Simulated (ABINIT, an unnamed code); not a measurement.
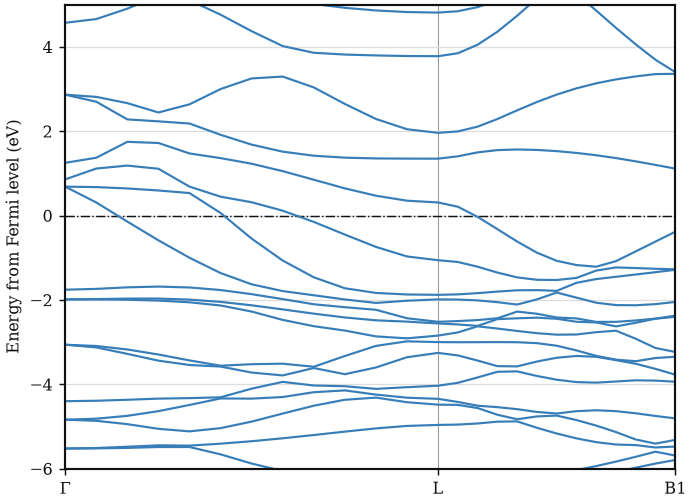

Band structure. Energies are counted from the Fermi level.

Question: Which of these calculations gave it?
A. PtTe, space group R-3m (No. 166), 4 atoms in the primitive cell (a = 3.963 Å, c = 19.983 Å (hexagonal axes)); PBEsol
B. AlB2-type TiB₂, space group P6/mmm, 3 atoms in the cell (a = 3.029 Å, c = 3.228 Å (hexagonal axes)); PBEsol
C. TaN, space group P-6m2, 2 atoms in the cell (a = 2.938 Å, c = 2.883 Å (hexagonal axes)); PBEsol+SOC

Answer: A. A metal: 4 bands cross the Fermi level along this path. At Γ the nearest levels lie 1.76 eV below and 0.69 eV above the Fermi level.

Computed with the unnamed code: PBEsol, all-electron LAPW, no spin polarisation, no spin-orbit coupling, 8×8×8 k mesh, Fermi-Dirac smearing of 0.05 eV.

Spin-orbit coupling is left out, which matters for Pt and Te. Bands are joined in order of energy, so crossings between the computed points show as kinks or gaps. In reduced coordinates of the cell that was run, L is (0.5, 0, 0) and B1 is (0.5, 0.186, −0.186).

The unnamed code was a development build.
